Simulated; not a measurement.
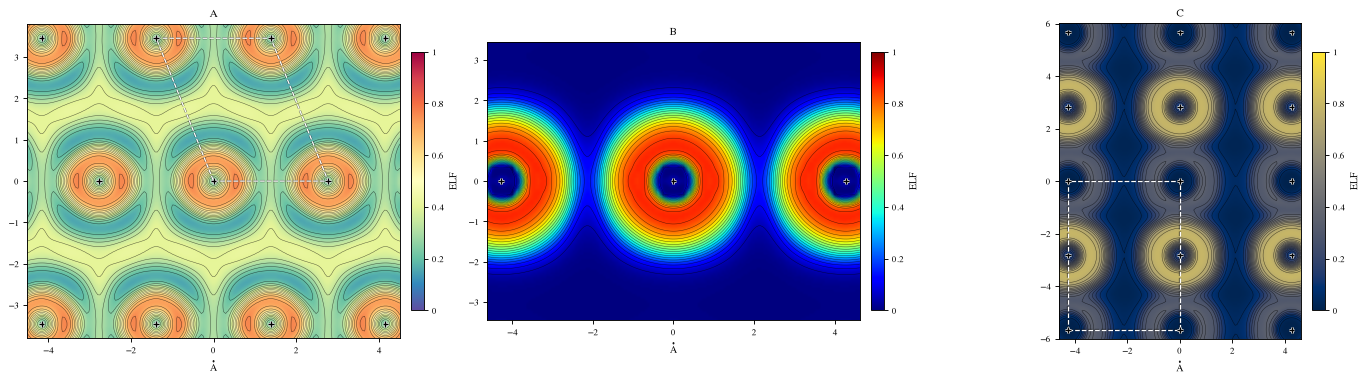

The ELF of 3 systems, each on a plane through atoms (crosses mark nuclei in the plane).

Theory: DFT r2SCAN, scalar-relativistic, plane waves, PAW.

System 1: P, the (101̄) plane of the conventional cell. Space group P4/mmm; changed on purpose from its base cell (strain +0.000 along x and y, +0.030 along z, atoms carried along); computed pressure about −4 GPa in this cell; computed without spin polarisation.

```cif
data_structure
_symmetry_space_group_name_H-M 'P 1'
_symmetry_Int_Tables_number 1
_cell_length_a 4.2729
_cell_length_b 4.2729
_cell_length_c 4.5093
_cell_angle_alpha 90.000
_cell_angle_beta 90.000
_cell_angle_gamma 90.000
_cell_volume 82.33
loop_
_atom_site_label
_atom_site_type_symbol
_atom_site_fract_x
_atom_site_fract_y
_atom_site_fract_z
_atom_site_occupancy
P1 P 0.00000 0.00000 0.00000 1
```

System 2: SnSe, the (100) plane of the conventional cell. Space group I4/mmm; changed on purpose from its base cell (strain -0.0600 x Voigt [1, 0, 0, 0, 0, 0], atoms carried along); computed pressure about 4 GPa in this cell.

```
Sn Se
1.0
     0.00000   -3.01000   -3.01000
     0.00000    3.01000   -3.01000
     5.65880    0.00000    0.00000
Sn Se
2 2
Direct
  0.50000 0.50000 0.50000
  0.00000 0.00000 0.00000
  0.50000 0.50000 0.00000
  0.00000 0.00000 0.50000
```

System 3: Mo, the (101) plane of the conventional cell. Space group P6/mmm; a cell that goes back to a database of computed crystals (as listed there, or changed since), not necessarily the ambient phase; computed without spin polarisation.

Which map belongs to which system?

Answer. Panel A is system 3, Mo: the plane holds Mo. Mo–Mo (2.77 Å): the ELF is about 0.30 at the midpoint. Panel B is system 1, P: the plane holds P. P–P (4.27 Å): the ELF is about 0.15 at the midpoint: no localised pair shows between them. Panel C is system 2, SnSe: the plane holds Sn and Se. Sn–Se (2.83 Å): the ELF is about 0.45 at the midpoint and 0.30 at its lowest between the atoms.

Cost: 3 timed runs behind this (r2SCAN single point) took 17 to 26 s of wall time each, on one thread of AMD EPYC 7R43 (Zen 3) or Intel Xeon Platinum 8259CL (Skylake/Cascade Lake). Launch command: `dft run input.yaml --threads 1 --pin off --max-ram 2560MiB --backend cpu --events-out ev --progress --plain --runs-dir out`. The hosts were shared with other jobs. The program was a development build.
